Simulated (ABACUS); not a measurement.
# Single-point calculation at one volume of an equation of state of Tc (part 2 of 2)

Tc (Fm-3m, 1 atom in the cell); Kohn-Sham DFT of a periodic cell, PBE, PseudoDojo NC SR 0.4.1 PBE standard, no spin polarisation (ABACUS 3.10.1); cutoff 1360.57 eV, 12×12×12 k-mesh, fermi-dirac of 0.05 eV. The structure derives from an entry of the Crystallography Open Database. It belongs to a series of runs on one base structure; here: volume scaled by 0.94. The settings are looser than a standard set-up, so the numbers are not reference values.

Geometry of the input (Å; fractional positions):
```
0.0000  1.9102  1.9102
1.9102  0.0000  1.9102
1.9102  1.9102  0.0000
Tc 0.0000  0.0000  0.0000
```

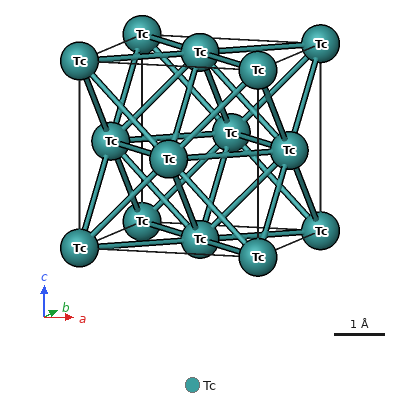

Fig. 1: The input geometry (ball-and-stick view of the cell 4 times as large as that of the calculation, set on its symmetry axes, seen slightly off an axis).

**Log, continued**
```
----------------------------------------------------------

 LCAO ALGORITHM --------------- ION=   1  ELEC=   2--------------------------------

 Density error is 0.0091505496951
----------------------------------------------------------
     Energy           Rydberg                 eV
----------------------------------------------------------
 E_KohnSham     -169.5232313528      -2306.4818897701
 E_Harris       -169.1940251535      -2302.0028096424
 E_Fermi        1.8456627160         25.1115295241
----------------------------------------------------------

 LCAO ALGORITHM --------------- ION=   1  ELEC=   3--------------------------------

 Density error is 0.000628620526694
----------------------------------------------------------
     Energy           Rydberg                 eV
----------------------------------------------------------
 E_KohnSham     -169.5233732300      -2306.4838201086
 E_Harris       -169.5112405494      -2306.3187465207
 E_Fermi        1.8638359811         25.3587894805
----------------------------------------------------------

 LCAO ALGORITHM --------------- ION=   1  ELEC=   4--------------------------------

 Density error is 5.11631811248e-05
----------------------------------------------------------
     Energy           Rydberg                 eV
----------------------------------------------------------
 E_KohnSham     -169.5233734654      -2306.4838233116
 E_Harris       -169.5252005916      -2306.5086826393
 E_Fermi        1.8646253336         25.3695291714
----------------------------------------------------------

 LCAO ALGORITHM --------------- ION=   1  ELEC=   5--------------------------------

 Density error is 4.55990870012e-06
----------------------------------------------------------
     Energy           Rydberg                 eV
----------------------------------------------------------
 E_KohnSham     -169.5233734703      -2306.4838233787
 E_Harris       -169.5232700258      -2306.4824159436
 E_Fermi        1.8645147187         25.3680241791
----------------------------------------------------------

 LCAO ALGORITHM --------------- ION=   1  ELEC=   6--------------------------------

 Density error is 4.12744840518e-07
----------------------------------------------------------
     Energy           Rydberg                 eV
----------------------------------------------------------
 E_KohnSham     -169.5233734703      -2306.4838233779
 E_Harris       -169.5233617663      -2306.4836641371
 E_Fermi        1.8645198267         25.3680936775
----------------------------------------------------------

 LCAO ALGORITHM --------------- ION=   1  ELEC=   7--------------------------------

 Density error is 6.85052148309e-09
----------------------------------------------------------
     Energy           Rydberg                 eV
----------------------------------------------------------
 E_KohnSham     -169.5233734703      -2306.4838233784
 E_KS(sigma->0) -169.5229942759      -2306.4786641735
 E_Harris       -169.5233735517      -2306.4838244851
 E_band         -0.4631596016        -6.3016096650
 E_one_elec     -22.7927325479       -310.1110356416
 E_Hartree      23.7876427069        323.6474828013
 E_xc           -27.6272405346       -375.8878912878
 E_Ewald        -142.8902847058      -1944.1220608406
 E_entropy(-TS) -0.0007583889        -0.0103184097
 E_descf        0.0000000000         0.0000000000
 E_exx          0.0000000000         0.0000000000
 E_Fermi        1.8645205076         25.3681029414
----------------------------------------------------------

 charge density convergence is achieved
 final etot is -2306.4838234 eV
 EFERMI = 25.368102941 eV

 STATE ENERGY(eV) AND OCCUPATIONS    NSPIN == 1
 1/72 kpoint (Cartesian) = 0.0000 0.0000 0.0000 (404 pws)
       1       -40.8904     0.00115741
       2       -12.3679     0.00115741
       3       -12.3679     0.00115741
       4       -12.3679     0.00115741
       5        16.2329     0.00115741
       6        23.0294     0.00115741
       7        23.0294     0.00115741
       8        23.0294     0.00115741
       9        26.0060    3.33053e-09
      10        26.0060    3.33053e-09

 2/72 kpoint (Cartesian) = 0.021813 0.021813 0.021813 (391 pws)
       1       -40.8716     0.00925926
       2       -12.4813     0.00925926
       3       -12.3816     0.00925926
       4       -12.3816     0.00925926
       5        16.5316     0.00925926
       6        22.8546     0.00925926
       7        23.1819     0.00925926
       8        23.1819     0.00925926
       9        25.9184    1.53580e-07
      10        25.9184    1.53580e-07

 3/72 kpoint (Cartesian) = 0.043626 0.043626 0.043626 (392 pws)
       1       -40.8202     0.00925926
       2       -12.7847     0.00925926
       3       -12.4187     0.00925926
       4       -12.4187     0.00925926
       5        17.3239     0.00925926
       6        22.5162     0.00925926
       7        23.4828     0.00925926
       8        23.4828     0.00925926
       9        25.8435    6.87728e-07
      10        25.8435    6.87728e-07

 4/72 kpoint (Cartesian) = 0.065438 0.065438 0.065438 (396 pws)
       1       -40.7491     0.00925926
       2       -13.1839     0.00925926
       3       -12.4683     0.00925926
       4       -12.4683     0.00925926
       5        18.2179     0.00925926
       6        22.6293     0.00925926
       7        23.5058     0.00925926
       8        23.5058     0.00925926
       9        26.2501    2.02006e-10
      10        26.2501    2.02006e-10

 5/72 kpoint (Cartesian) = 0.087251 0.087251 0.087251 (404 pws)
       1       -40.6774     0.00925926
       2       -13.5619     0.00925926
       3       -12.5169     0.00925926
       4       -12.5169     0.00925926
       5        18.6010     0.00925926
       6        23.2086     0.00925926
       7        23.2086     0.00925926
       8        24.3186     0.00925926
       9        27.1299    4.61422e-18
      10        27.1299    4.61422e-18

 6/72 kpoint (Cartesian) = 0.10906 0.10906 0.10906 (401 pws)
       1       -40.6251     0.00925926
       2       -13.8062     0.00925926
       3       -12.5517     0.00925926
       4       -12.5517     0.00925926
       5        18.5504     0.00925926
       6        22.9149     0.00925926
       7        22.9149     0.00925926
       8        27.9583    2.93840e-25
       9        27.9583    2.93840e-25
      10        29.2965    6.99865e-37

[... levels at 66 further k points ...]

 correction force for each atom along direction 1 is 3.33082e-14
 correction force for each atom along direction 2 is 8.02730e-14
 correction force for each atom along direction 3 is 3.18612e-14
------------------------------------------------------------------------------------------
 TOTAL-FORCE (eV/Angstrom)
------------------------------------------------------------------------------------------
                       Tc1         0.0000000000         0.0000000000         0.0000000000
------------------------------------------------------------------------------------------

----------------------------------------------------------------
 TOTAL-STRESS (KBAR)
----------------------------------------------------------------
       239.1886607503        -0.0000000000         0.0000000000
         0.0000000000       239.1886607503         0.0000000000
         0.0000000000         0.0000000000       239.1886607503
----------------------------------------------------------------
 TOTAL-PRESSURE: 239.188661 KBAR

 --------------------------------------------
 !FINAL_ETOT_IS -2306.4838233783684700 eV
 --------------------------------------------
```

**Standard output**
```
ABACUS v3.10.1

               Atomic-orbital Based Ab-initio Computation at UStc

%%%%%%%%%%%%%%%%%%%%%%%%%%%%%%%%%%%%%%%%%%%%%%%%%%%%%%%%%%%%%%%%%%%%%%%%%%%%%%%%%%%%%%%%%%%%%%%%%%%%%%%%%
 Warning: the number of valence electrons in pseudopotential > 7 for Tc: [Kr] 4d5 5s2
 Pseudopotentials with additional electrons can yield (more) accurate outcomes, but may be less efficient.
 If you're confident that your chosen pseudopotential is appropriate, you can safely ignore this warning.
%%%%%%%%%%%%%%%%%%%%%%%%%%%%%%%%%%%%%%%%%%%%%%%%%%%%%%%%%%%%%%%%%%%%%%%%%%%%%%%%%%%%%%%%%%%%%%%%%%%%%%%%%

 UNIFORM GRID DIM        : 36 * 36 * 36
 UNIFORM GRID DIM(BIG)   : 12 * 12 * 12
 ---------------------------------------------------------
 Self-consistent calculations for electrons
 ---------------------------------------------------------
 SPIN    KPOINTS         PROCESSORS  THREADS     NBASE
 1       72              4           4           10
 ---------------------------------------------------------
 Use Systematically Improvable Atomic bases
 ---------------------------------------------------------
 ELEMENT ORBITALS        NBASE       NATOM       XC
 Tc      2s1p1d-7au      10          1
 ---------------------------------------------------------
 Initial plane wave basis and FFT box
 ---------------------------------------------------------
 -------------------------------------------
 SELF-CONSISTENT :
 -------------------------------------------
 START CHARGE      : atomic
 ITER       ETOT/eV          EDIFF/eV         DRHO     TIME/s
 GE1     -2.30648474e+03   0.00000000e+00   3.4611e-02   0.11
 GE2     -2.30648189e+03   2.84898869e-03   9.1505e-03   0.11
 GE3     -2.30648382e+03  -1.93033851e-03   6.2862e-04   0.11
 GE4     -2.30648382e+03  -3.20302137e-06   5.1163e-05   0.10
 GE5     -2.30648382e+03  -6.71341134e-08   4.5599e-06   0.11
 GE6     -2.30648382e+03   8.28305392e-10   4.1274e-07   0.11
 GE7     -2.30648382e+03  -4.61716451e-10   6.8505e-09   0.13
----------------------------------------------------------------
 TOTAL-STRESS (KBAR)
----------------------------------------------------------------
       239.1886607503        -0.0000000000         0.0000000000
         0.0000000000       239.1886607503         0.0000000000
         0.0000000000         0.0000000000       239.1886607503
----------------------------------------------------------------
 TOTAL-PRESSURE: 239.188661 KBAR
```

**File mulliken.txt**
```
 0
CALCULATE THE MULLIkEN ANALYSIS FOR EACH ATOM
 Total charge:	15
Decomposed Mulliken populations
0                             Zeta of Tc              Spin 1
s                                      0              2.0075
s                                      1              0.9684
SUM OVER M+Zeta                                       2.9759

pz                                     0              1.9938
px                                     0              1.9991
py                                     0              1.9986
SUM OVER M                                            5.9915
SUM OVER M+Zeta                                       5.9915

dz^2                                   0              1.5263
dxz                                    0              0.8959
dyz                                    0              1.0610
dx^2-y^2                               0              0.8173
dxy                                    0              1.7321
SUM OVER M                                            6.0326
SUM OVER M+Zeta                                       6.0326

SUM OVER M+Zeta+L                                    15.0000

Total Charge on atom:                 Tc             15.0000
```

**Summary**

```json
{"quantity": "outcome", "value": "converged"}
{"quantity": "space group (tolerance 0.01 Å)", "value": "Fm-3m (225)"}
{"quantity": "electrons treated", "value": "15"}
{"quantity": "free energy", "value": "−2306.4838 eV"}
{"quantity": "Fermi energy", "value": "25.368 eV"}
{"quantity": "gap on the k-point mesh", "value": "none (metallic)"}
{"quantity": "pressure", "value": "23.92 GPa"}
{"quantity": "largest force (length of the vector)", "value": "under 0.001 eV/Å"}
{"quantity": "wall time", "value": "1.2 s (CPU time 4.6 s)"}
{"quantity": "peak memory", "value": "0.4 GiB"}
```

**Remarks**

Settings noted for this run: volume scaled by 0.94. The settings depart from the standard set-up of this series, which can bear on the numbers. Points of doubt noted for this run: home made orbitals.

Hardware used: 4 MPI ranks of Intel Xeon Platinum 8581C (Emerald Rapids). The host was shared with other jobs.
